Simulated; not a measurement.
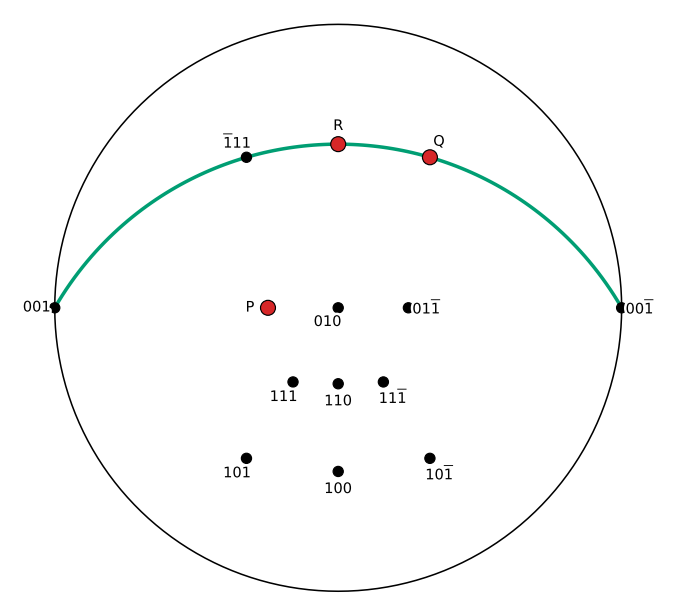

Stereographic projection of plane normals (upper hemisphere) centred on (0 1 0). Crystal: InP, the input geometry of an electronic-structure calculation (not necessarily at equilibrium). The drawing is computed from the coordinates (standard cell, symmetry found to 0.002 Å).

a = 4.168 Å, b = 4.168 Å, c = 6.840 Å, α = 90.00°, β = 90.00°, γ = 120.00°.

### Index the poles marked P, Q, R.

P is (0 1 1), in four indices (0 1 −1 1), 27.8° from the centre; Q is (−1 1 −1), in four indices (−1 1 0 −1), 63.8° from the centre; R is (−1 1 0), in four indices (−1 1 0 0), 60.0° from the centre.

### Which zone does the coloured great circle trace?

The zone [1 1 0]: its poles satisfy h + k = 0.

### What is the angle between the normals of (1 0 0) and (0 1 1), and what are their d_hkl = 1/|g|?

63.8°; d = 3.610 Å and 3.192 Å.

Timing: the PBE single point behind this (16 atoms in its input) took 3.1 s of wall time on 4 threads (processor not recorded). The program was a development build.
